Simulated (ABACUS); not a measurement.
**A series of single points on NbGa$_{3}$**

System: NbGa$_{3}$ (4 atoms in the cell).
Method: Kohn-Sham DFT of a periodic cell, PBE, PseudoDojo NC SR 0.4.1 PBE standard, no spin polarisation (ABACUS 3.10.1).

The 7 runs differ only in the geometry, by an even scaling of the cell at fixed fractional positions. The structure derives from an entry of the Crystallography Open Database.

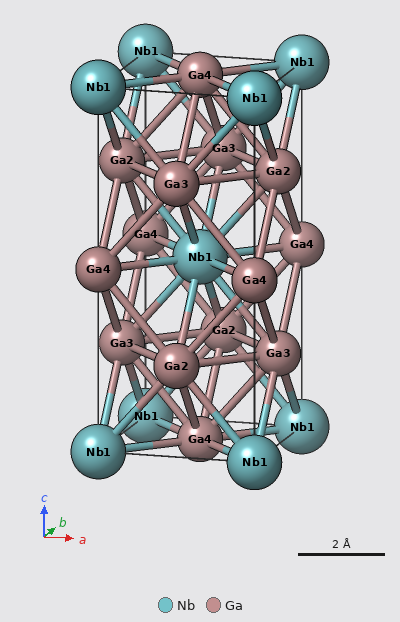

Figure 1. The structure of run 4 (ball-and-stick view of the cell 2 times as large as that of the calculation, set on its symmetry axes, seen slightly off an axis; atoms are numbered from 1 in the order of the input).

**Input of run 4**
```
INPUT_PARAMETERS
suffix              NbGa3
calculation         scf
basis_type          pw
pseudo_dir          ./
symmetry            1
dft_functional      pbe
ecutwfc             82
pseudo_rcut         10
nspin               1
nbands              32
ks_solver           dav
smearing_method     fd
smearing_sigma      0.00367493
scf_thr             1e-08
scf_nmax            100
mixing_type         broyden
mixing_beta         0.7
cal_force           1
cal_stress          1
kpar                4
```

**File STRU of run 4**
```
ATOMIC_SPECIES
Nb 92.9064 Nb.upf
Ga 69.7230 Ga.upf

LATTICE_CONSTANT
1.8897261246

LATTICE_VECTORS
-1.8965000000 1.8965000000 4.3524500000
1.8965000000 -1.8965000000 4.3524500000
1.8965000000 1.8965000000 -4.3524500000

ATOMIC_POSITIONS
Direct

Nb
0.0
1
0.0000000000 0.0000000000 0.0000000000 1 1 1

Ga
0.0
3
0.2500000000 0.7500000000 0.5000000000 1 1 1
0.7500000000 0.2500000000 0.5000000000 1 1 1
0.5000000000 0.5000000000 0.0000000000 1 1 1
```

**File KPT of run 4**
```
K_POINTS
0
Gamma
10 10 10 0 0 0
```

Command:
```bash
OMP_NUM_THREADS=1 mpirun -np 4 abacus > log
```

Run 3 differs from it as follows:
```diff
--1.8965000000 1.8965000000 4.3524500000
-1.8965000000 -1.8965000000 4.3524500000
-1.8965000000 1.8965000000 -4.3524500000
+-1.8837714286 1.8837714286 4.3232380460
+1.8837714286 -1.8837714286 4.3232380460
+1.8837714286 1.8837714286 -4.3232380460
```

**Results, with one run withheld**

| run | volume per atom (Å³) | free energy per atom, from the lowest run given (meV) | pressure (GPa) |
| --- | --- | --- | --- |
| 1 | 14.715 | 55.11 | 13.79 |
| 2 | 15.028 | 31.78 | 10.11 |
| 3 | 15.341 | ? | ? |
| 4 | 15.655 | 4.90 | 3.84 |
| 5 | 15.968 | 0.00 | 1.19 |
| 6 | 16.281 | 0.00 | −1.19 |
| 7 | 16.594 | 4.42 | −3.33 |

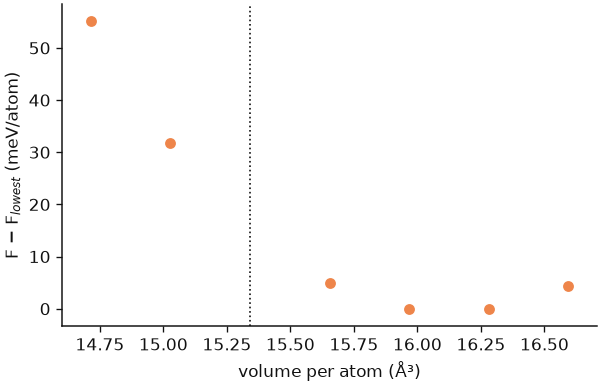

Figure 2. Free energy per atom of the runs given; the dotted line marks run 3.

What should run 3 give?

A cubic polynomial in V^(−2/3) (the Birch–Murnaghan form), fitted to the 6 runs given, misses them by at most 0.01 meV per atom. With x = V^(−2/3) − 0.15960 Å⁻², it reads F = 4.2218 + 3309.2 x + 5.7405e+05 x² + 1.1424e+06 x³ (meV per atom). At run 3 it gives 15.30 meV per atom, and the run itself gives 15.28. The slope of the fit gives a pressure −dF/dV of 6.82 GPa there, and the run prints 6.80 GPa. The fit has its minimum at 16.122 Å³ per atom, where V d²F/dV² gives 122 GPa. Cell shape and fractional positions are held, so this is the stiffness under even scaling; the relaxed bulk modulus wasn't computed.

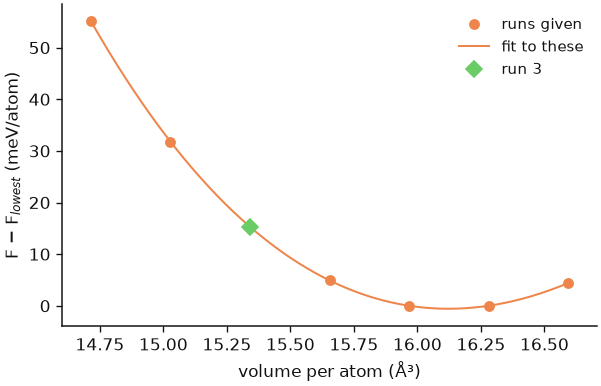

Figure 3. The fit and the withheld run.

**Some lines of the output (run 3)**
```
[...]
                             Volume (A^3) = 61.3656
 E_Fermi        1.2457360528         16.9491085219
 E_Fermi        1.1595493676         15.7764785112
 E_Fermi        1.2167595671         16.5548632083
 E_Fermi        1.2022550040         16.3575185037
 E_Fermi        1.2010892349         16.3416574017
 E_Fermi        1.2013578928         16.3453126788
 E_Fermi        1.2014809800         16.3469873670
 E_KS(sigma->0) -583.4922415039      -7938.8192232451
 E_Fermi        1.2014786203         16.3469552618
 final etot is -7938.8220577 eV
 EFERMI = 16.346955262 eV
 TOTAL-PRESSURE: 68.035619 KBAR
 !FINAL_ETOT_IS -7938.8220577164620408 eV
```

Run times: 7 timed runs behind this (PBE equation of state; inputs of 4 atoms) needed 3.4 to 3.7 min of wall time each (median 3.6 min), on 4 MPI ranks of Intel Xeon Platinum 8259CL (Skylake/Cascade Lake). The hosts were shared with other jobs, which can slow a run.
